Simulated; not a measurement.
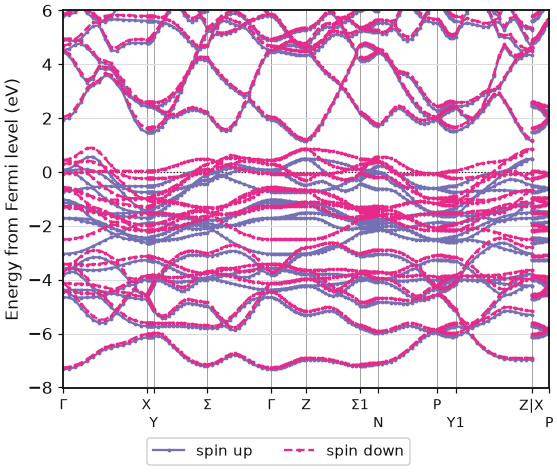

Band structure. Energies are counted from the Fermi level.

Question: Which Bravais lattice do the labels of the path belong to?

Answer: A body-centred tetragonal lattice: the path Γ–X–Y–Σ–Γ–Z–Σ1–N–P–Y1–Z|X–P runs through the special points of its Brillouin zone.

Calculation on TlNi2S2, space group I4/mmm, 5 atoms in the primitive cell; a = 3.792 Å, c = 12.770 Å (tetragonal axes).

PBEsol, built-in PAW, collinear spin, ferromagnetic start, no spin-orbit coupling, 10×10×10 k mesh, 420 eV cutoff, Fermi-Dirac smearing of 0.05 eV.

Question: Does this material conduct, going by its bands?

Answer: A metal: bands cross the Fermi level along this path.

The run ends ferromagnetic, with 1.30 μB a cell. Spin-orbit coupling is left out, which matters for Tl. The magnetic state is the one that this start led to; another may lie lower. The PAW data sets were made with another functional. The cell is at −9 GPa in this functional. Bands are joined in order of energy, so crossings between the computed points show as kinks or gaps. In reduced coordinates of the cell that was run, X is (0, 0, 0.5), Y is (−0.044, 0.044, 0.5), Σ is (−0.272, 0.272, 0.272), Z is (0.5, 0.5, −0.5), Σ1 is (0.272, 0.728, −0.272), N is (0, 0.5, 0), P is (0.25, 0.25, 0.25) and Y1 is (0.5, 0.5, −0.044).

Timing: the PBEsol band structure behind this (5 atoms in its input) took 64 s of wall time on 2 threads of Arm Neoverse V2, with a peak memory of 0.79 GiB. Launch command: `dft run input.yaml --threads 2 --pin off --max-ram 5632MiB --backend cpu --events-out ev --progress --plain --runs-dir out`. The host was shared, and the program was a development build.
